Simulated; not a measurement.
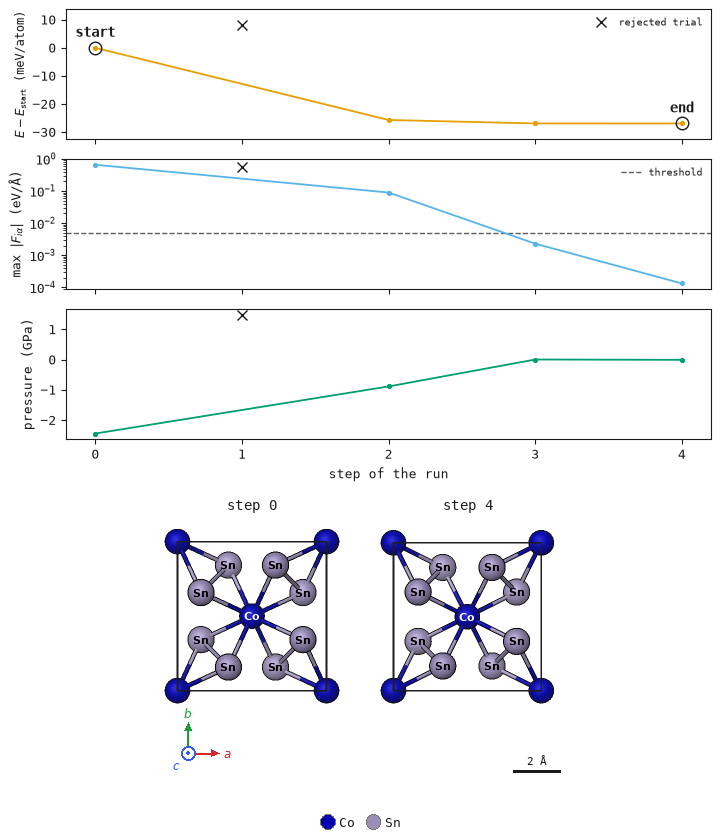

First and last geometry of a relaxation of a crystal of CoSn2 (set up in I4/mcm), with the history of the run. A ball-and-stick model of the conventional cell (2 times the calculation's cell), seen along the c axis. Lengths and directions refer to the drawn axes.

Theory: DFT r2SCAN, scalar-relativistic, plane waves, PAW.

The input:
```yaml
crystal:
  lattice:
    - [-3.1825, 3.1825, 2.7285]
    - [3.1825, -3.1825, 2.7285]
    - [3.1825, 3.1825, -2.7285]
  atoms:
    - { symbol: Co, position: [0.25, 0.25, 0.0], spin: 1.42 }
    - { symbol: Co, position: [0.75, 0.75, 0.0], spin: 1.42 }
    - { symbol: Sn, position: [0.658, 0.158, 0.816] }
    - { symbol: Sn, position: [0.158, 0.342, 0.5] }
    - { symbol: Sn, position: [0.342, 0.842, 0.184] }
    - { symbol: Sn, position: [0.842, 0.658, 0.5] }
basis:
  ecutwfc: 500
kpoints:
  mp_grid: { grid: [8, 8, 8] }
hamiltonian:
  xc: r2scan
scf:
  occupations: { method: gaussian, width: 0.1 }
output:
  forces: true
  stress: true
  eigenvalues: true
  populations: true
  write_density: true
  write_potential: true
  elf: true
  volumetric_format: npy
magnetization:
  spin_polarized: true
relax:
  adjacent_minimum: "off"
  f_tol: 0.005
  max_steps: 80
  cell: { stress_tol: 0.05 }
```

Run as
```bash
dft run input.yaml --threads 2 --pin off --max-ram 5120MiB --backend cpu --events-out ev --progress --plain --runs-dir out
```

**What do the curves and the structures tell?**

The run was cut off at its time limit before the program reported convergence, but its last step already meets the force threshold: the largest component is 0.00013 eV/Å against 0.005 eV/Å. The pressure is within 0.01 GPa of its target. The energy falls by 26.9 meV per atom in 3 accepted moves (4 points after the start). Largest force component: 0.66 eV/Å at the start, 0.00013 eV/Å at the end. The pressure goes from −2.44 to −0.01 GPa. The line search rejected the trial step at point 1 of the run, counted from 0. The largest moves relative to the cell, 0.079 Å, are those of Sn3, Sn4, Sn5 and Sn6. Sn4 goes along [−1 1 0]. Co stays in place. Cell: a = b 6.365 → 6.313 Å (−0.8 %), c 5.457 → 5.425 Å (−0.6 %). Volume −2.2 %. Among the contacts that change: Sn3–Sn5 2.844 → 2.979 Å, Sn3–Sn5 (another image) 3.192 → 3.092 Å, Co1–Sn3 2.759 → 2.715 Å, Co1–Co2 2.729 → 2.712 Å. The space group stays I4/mcm (No. 140). The program noted that the starting moments weren't kept.

| step | E − E(0), meV/atom | largest force component, eV/Å | pressure, GPa | volume, Å³/atom | note |
| --- | --- | --- | --- | --- | --- |
| 0 | 0.00 | 0.6567 | -2.44 | 18.423 |  |
| 1 | 8.28 | 0.5713 | 1.48 | 18.029 | rejected |
| 2 | -25.68 | 0.0897 | -0.89 | 18.175 |  |
| 3 | -26.92 | 0.0023 | 0.00 | 18.014 |  |
| 4 | -26.92 | 0.0001 | -0.01 | 18.016 |  |
